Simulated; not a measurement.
Read the following structure.

Space group P6_3/mmc (No. 194). a = 2.737 Å, b = 2.737 Å, c = 8.955 Å, α = 90.00°, β = 90.00°, γ = 120.00°
| atom | site | symmetry | x | y | z |
| --- | --- | --- | --- | --- | --- |
| Ag | 2c | -6m2 | 0.3333 | 0.6667 | 0.2500 |
| Ag | 2a | -3m. | 0.0000 | 0.0000 | 0.0000 |

Give a crystallographic description of this input.

Answer. The element is silver. Its lattice is primitive hexagonal, its space group P6_3/mmc (No. 194). Type of structure: double hexagonal close-packed (α-La type). The cell holds four atoms. Ag is linked to twelve Ag at 2.74 Å. The bonds build a three-dimensional framework.

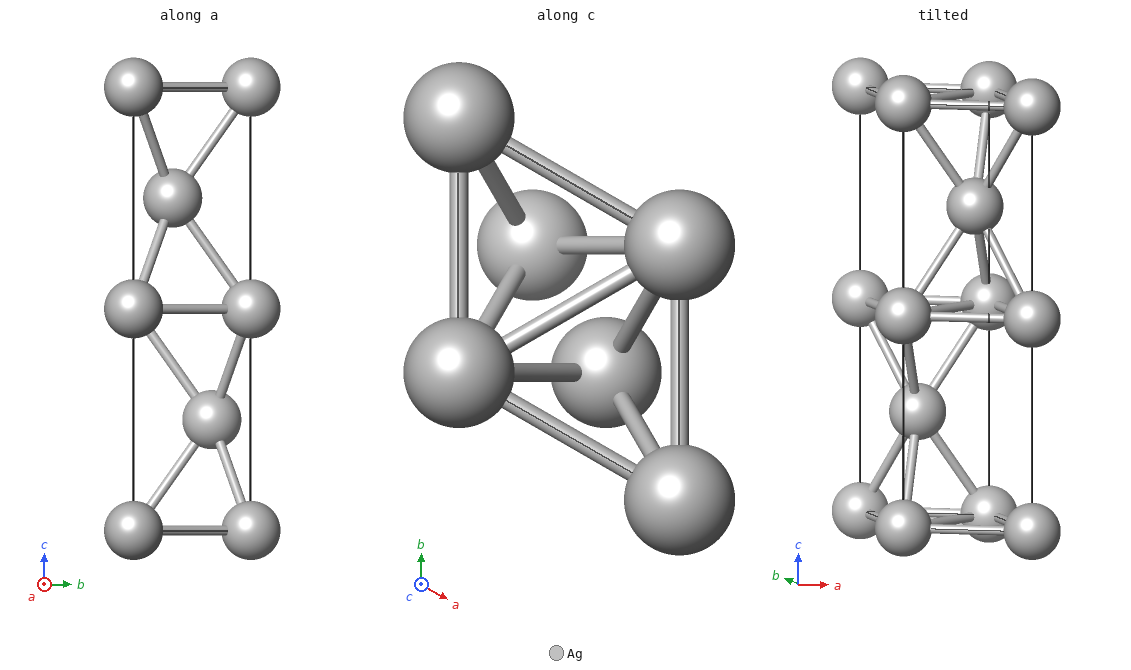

The crystal in a ball-and-stick representation, seen along the a axis, along the c axis and slightly off an axis. Thin lines show the conventional unit cell, with boundary atoms drawn in all their periodic places. Colours: silver light grey.

The structure comes from a structure as deposited in the Crystallography Open Database. The cell was then strained or its atoms displaced on purpose. It was set up as input for a calculation with the program.

Time and hardware: the LDA phonon run behind this was stopped at its time limit after 12 min of wall time on one thread of Intel Xeon at 2.7 GHz, with a peak memory of 2.7 GiB. Launch command: `dft run input.yaml --threads 1 --pin off --max-ram 3072MiB --backend cpu --events-out ev --progress --plain --runs-dir out`. The host was shared, and the program was a development build.
